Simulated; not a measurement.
**Energy of WO2 along a shift of atoms along one path**

System: WO2 (P4₂/mnm, 6 atoms in the cell).
Method: DFT PBE, scalar-relativistic, plane waves, PAW, PAW set soft_1, no spin polarisation.

The 6 runs differ only in the geometry, by a shift of atoms along one path in a fixed cell. The shift s is measured from run 4: O4 moves along the Cartesian direction (0.71, −0.71, 0.00), and O3, O5 and O6 with it in fixed proportion. The structure derives from an entry of the Crystallography Open Database.

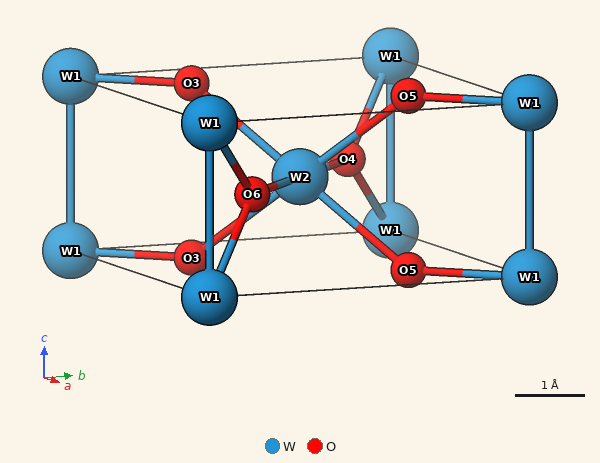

Figure 1. The structure of run 4 (ball-and-stick view of the cell of the calculation, seen slightly off an axis; atoms are numbered from 1 in the order of the input).

**Input of run 4**
```yaml
crystal:
  lattice:
    - [5.1107593398, 0.0, 0.0]
    - [0.0, 5.1107593398, 0.0]
    - [0.0, 0.0, 2.5814445425]
  atoms:
    - { symbol: W, position: [0.0, 0.0, 0.0] }
    - { symbol: W, position: [0.5, 0.5, 0.5] }
    - { symbol: O, position: [0.2635972259, 0.2635972259, 0.0] }
    - { symbol: O, position: [0.2364027741, 0.7635972259, 0.5] }
    - { symbol: O, position: [0.7364027741, 0.7364027741, 0.0] }
    - { symbol: O, position: [0.7635972259, 0.2364027741, 0.5] }
basis:
  ecutwfc: 520.0
kpoints:
  mp_grid: { grid: [8, 8, 14] }
hamiltonian:
  xc: pbe
  pseudopotentials: { kind: paw, paw: { folder: soft_1 } }
scf:
  occupations: { method: gaussian, width: 0.15 }
output:
  forces: true
  stress: true
  eigenvalues: true
```

Command:
```bash
dft run input.yaml --threads 4 --pin off --max-ram 8192MiB --backend cpu --events-out ev --progress --plain --runs-dir out
```

Lattice vectors (Å) and fractional positions of run 4:
```
   5.110759    0.000000    0.000000
   0.000000    5.110759    0.000000
   0.000000    0.000000    2.581445
W   0.000000  0.000000  0.000000
W   0.500000  0.500000  0.500000
O   0.263597  0.263597  0.000000
O   0.236403  0.763597  0.500000
O   0.736403  0.736403  0.000000
O   0.763597  0.236403  0.500000
```

Run 3 differs from it as follows:
```diff
-    - { symbol: O, position: [0.2635972259, 0.2635972259, 0.0] }
-    - { symbol: O, position: [0.2364027741, 0.7635972259, 0.5] }
-    - { symbol: O, position: [0.7364027741, 0.7364027741, 0.0] }
-    - { symbol: O, position: [0.7635972259, 0.2364027741, 0.5] }
+    - { symbol: O, position: [0.2888529089, 0.2888529089, 0.0] }
+    - { symbol: O, position: [0.2111470911, 0.7888529089, 0.5] }
+    - { symbol: O, position: [0.7111470911, 0.7111470911, 0.0] }
+    - { symbol: O, position: [0.7888529089, 0.2111470911, 0.5] }
```

**Results, with one run withheld**

| run | shift s of O4 (Å) | free energy per atom, from the lowest run given (meV) | pressure (GPa) | force along the path (eV/Å) |
| --- | --- | --- | --- | --- |
| 1 | −0.3042 | 268.77 | 28.41 | 23.110 |
| 2 | −0.2434 | 73.89 | 15.23 | 15.396 |
| 3 | −0.1825 | ? | ? | ? |
| 4 | 0.0000 | 0.00 | 1.41 | −10.851 |
| 5 | 0.0608 | 145.18 | 8.70 | −18.007 |
| 6 | 0.1217 | 370.88 | 21.22 | −26.870 |

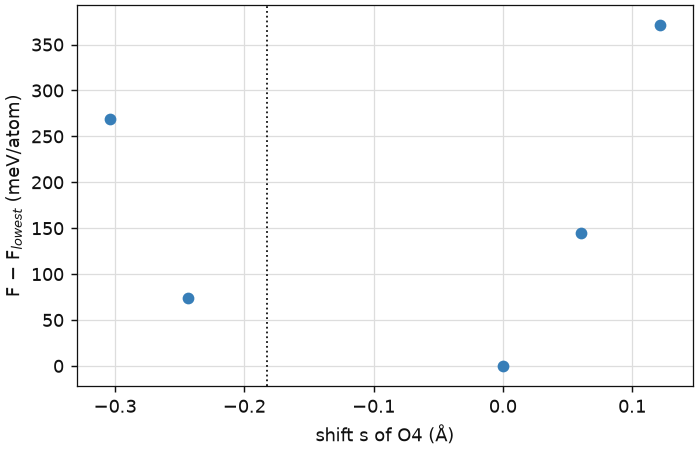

Figure 2. Free energy per atom of the runs given; the dotted line marks run 3.

Fit the runs given and predict run 3.

A cubic polynomial in the coordinate, fitted to the 5 runs given, misses them by at most 3.99 meV per atom. With x = s + 0.0730, it reads F = −95.611 + 592.25 x + 9291 x² − 331.73 x³ (meV per atom). At run 3 it gives −48.63 meV per atom, and the run itself gives −44.82. The slope of the fit gives a force −dF/ds of 8.726 eV/Å along the path (summed over the atoms that move), and the printed forces give 8.121 eV/Å. The fit has its minimum at s = −0.1048 Å.

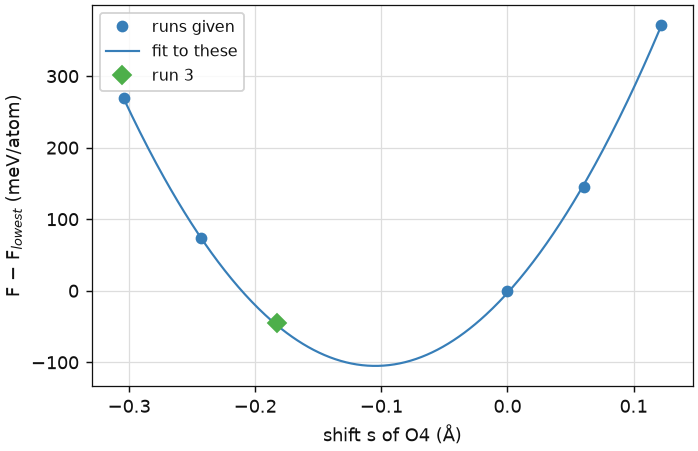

Figure 3. The fit and the withheld run.

**Output, shortened to warnings, some set-up lines, iterations and results (run 3)**
```
Basis set: ecut = 520 eV, 1861 PW (Γ), exchange–correlation on 80×80×40 points (8 copies of the dense FFT grid, shifted against one another)
Symmetry: 16 space group operations
k-points: 120 of 896
Initial density: superposition of atomic densities (chi_scale 0.1, normalization cell, long waves kept (reshape's long-wave potential 0.00 eV rms))
[...]
SCF iter   1: F=—  HF=-23043.303347 eV  |F-HF|=—  |Δ(HF+E_count)|=         —  Δρ=9.07e-2  dr2=5.01e0  ethr=3.10e-3  ⟨swp⟩=5.2  Hψ=16080  notcnv=0
SCF iter   2: F=—  HF=-23042.470641 eV  |F-HF|=—  |Δ(HF+E_count)|=   8.33e-1  Δρ=4.12e-2  dr2=1.07e0  ethr=3.10e-3  ⟨swp⟩=2.3  Hψ=6834  notcnv=0  defer=151
SCF iter   3: F=—  HF=-23042.276125 eV  |F-HF|=—  |Δ(HF+E_count)|=   1.95e-1  Δρ=1.16e-2  dr2=1.03e-1  ethr=2.06e-3  ⟨swp⟩=2.0  Hψ=5913  notcnv=0  defer=151
SCF iter   4: F=—  HF=-23042.274340 eV  |F-HF|=—  |Δ(HF+E_count)|=   1.78e-3  Δρ=3.08e-3  dr2=1.38e-2  ethr=1.97e-4  ⟨swp⟩=2.1  Hψ=6964  notcnv=0  defer=145
SCF iter   5: F=—  HF=-23042.278615 eV  |F-HF|=—  |Δ(HF+E_count)|=   4.27e-3  Δρ=8.45e-4  dr2=5.50e-4  ethr=2.66e-5  ⟨swp⟩=2.1  Hψ=5452  notcnv=0  defer=145
SCF iter   6: F=—  HF=-23042.279246 eV  |F-HF|=—  |Δ(HF+E_count)|=   6.31e-4  Δρ=1.99e-4  dr2=2.37e-5  ethr=1.06e-6  ⟨swp⟩=2.0  Hψ=5656  notcnv=0  defer=145
SCF iter   7: F=—  HF=-23042.279246 eV  |F-HF|=—  |Δ(HF+E_count)|=   3.40e-7  Δρ=4.45e-5  dr2=1.20e-6  ethr=4.56e-8  ⟨swp⟩=2.0  Hψ=5751  notcnv=0  defer=145
SCF iter   8: F=-23042.279248 eV  HF=-23042.279248 eV  |F-HF|=7.39e-9  |Δ(HF+E_count)|=   1.59e-6  Δρ=7.40e-6  dr2=2.88e-8  ethr=1.92e-10  ⟨swp⟩=9.8  Hψ=18593  notcnv=0
SCF 1 converged in 8 iterations: F = -23042.279248 eV  dr2 = 2.88e-8
SCF converged after 8 iterations
Free energy (F): -23042.279248 eV
Harris-Foulkes:  -23042.279248 eV  (|F-HF|=7.39e-9)
Internal energy: -23042.265586 eV  (E = F + TS)
E sigma→0 (E₀):  -23042.272417 eV
Entropy (-TS):   -0.013662 eV (-2.277 meV/atom)
Fermi energy:    13.932383 eV
--- Per-component energies (eV) ---
  E_band       = -362.893847
  E_kinetic    = 1516.790840
  E_local      = -3132.973299  (includes V_loc(G=0)·N_el)
  E_nonlocal   = 160.503592
  E_hartree    = 1207.354355
  E_xc         = -818.889107
  E_vxc        = -824.453775  (∫ρ·V_xc dr)
  E_paw        = -17806.589772  (= ΣΔE_a)
  E_vpaw       = -497.469623  (= ΣTr[D̂ρ^β])
  E_aug_tail   = 0.000881  (compensation charges beyond the density's cutoff)
  E_ewald      = -4168.463077
  E_smearing   = -0.013662  (= −TS)
  E_closure    = 0.000000  (closes the sum)
  Σ components = -23042.279248   (vs F -23042.279248, Δ=0.00e0)
--- Forces (eV/Å), atoms counted from 1 ---
  atom   1  W      0.00000000    -0.00000000     0.00000000
  atom   2  W      0.00000000     0.00000000     0.00000000
  atom   3  O     -1.43553210    -1.43553210     0.00000000
  atom   4  O      1.43553210    -1.43553210     0.00000000
  atom   5  O      1.43553210     1.43553210     0.00000000
  atom   6  O     -1.43553210     1.43553210     0.00000000
  max |Σ_I F_I| component: 2.22e-16 eV/Å
--- Stress (GPa, compression-positive) ---
       -5.508190       0.000000       0.000000
        0.000000      -5.508190       0.000000
        0.000000       0.000000      28.578776
  P = ⅓ Tr σ = 5.8541 GPa (58.541 kbar)
```

Notes: Spin–orbit coupling is left out, which matters for W.

Timing: 6 timed runs behind this (PBE single point; inputs of 6 atoms) took 9.2 to 9.7 s of wall time each (median 9.5 s), on 4 threads of Arm Neoverse N1. The hosts were shared with other jobs. The program was a development build.
